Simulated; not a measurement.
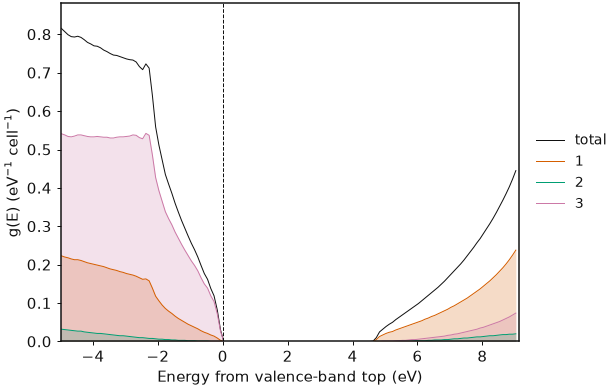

Density of states. Energies are counted from the top of the valence band. The partial curves are projected on Löwdin-orthogonalised atomic shells.

The material is zincblende BN, space group F-43m, 2 atoms in the primitive cell, volume scaled by a factor 0.88; cubic a = 3.475 Å.

Computed with an electronic-structure code: BPBE with D4 dispersion, built-in PAW, non-collinear spin, ferromagnetic start that ends with little or no moment, no spin-orbit coupling, 13×13×13 k mesh in the self-consistent step, 420 eV cutoff, Fermi-Dirac smearing of 0.05 eV.

> The numbered curves are projections. Which is which? The candidates: B p, B s, N p.

1 is B p; 2 is B s; 3 is N p.

> Metal or insulator, going by the density of states?

There is a gap; over the k points computed it is 4.69 eV.

The density of states comes from the program's own step for it, whose mesh and broadening can differ from those of the self-consistent step. The potentials were made for another functional. Odd divisions of the mesh miss points on the zone boundary, where band edges often lie, so the gap on the mesh can be too wide. LDA, GGA and most meta-GGA functionals understate gaps. The cell is at 52 GPa in this functional. The usual form of BN is layered hexagonal.

The run behind this (2 atoms in its input) needed 8.7 s of wall time on 2 threads of Arm Neoverse V1. The host was shared, and the program was a development build.
